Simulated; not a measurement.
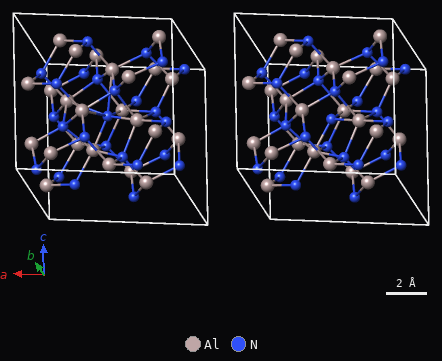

Two geometries of a defect cell of composition Al24N25 (cell charge −2) (coarse preliminary run), drawn at one scale. One is the start of a relaxation, the other its converged end. A ball-and-stick model of the cell of the calculation (origin shifted), seen from a free direction.

Theory: DFT PBE, scalar-relativistic, plane waves, PAW. (plane-wave cutoff 420 eV; k-point mesh 1 × 1 × 1; occupations gaussian; smearing width 0.01 eV; collinear spin; atoms relaxed in a fixed cell; force threshold 0.025 eV/Å; at most 45 steps)

Which one is relaxed?

Answer. The left one is the relaxed one. Case: N interstitial, charge -2, atoms relaxed at the host's cell. Over 5 geometry steps the energy falls by 0.480 eV per cell of the calculation. The largest force component goes from 1.4 to 0.0068 eV/Å. An N atom moves most: 0.22 Å along [1 1 1]. Largest moves by element: N 0.22 Å, Al 0.09 Å. The cell stays as it was. Near-neighbour distances that change, for instance: Al–N 2.599 → 2.358 Å, Al–N 1.853 → 1.811 Å, Al–N 1.916 → 1.953 Å, Al–N 1.909 → 1.932 Å. Bond angles that change, for instance: N–Al–N 119.6° → 129.3°, Al–N–Al 101.2° → 95.1°, Al–N–Al 109.3° → 103.4°. The run took 25 s on 4 threads of Arm Neoverse V2, on a shared host, peak memory 0.75 GiB.

Limits of the set-up: the periodic images lie only 8.0 Å apart, so the values are limited by the cell's size; the cell is charged, on a uniform background, and energies carry no finite-size correction.
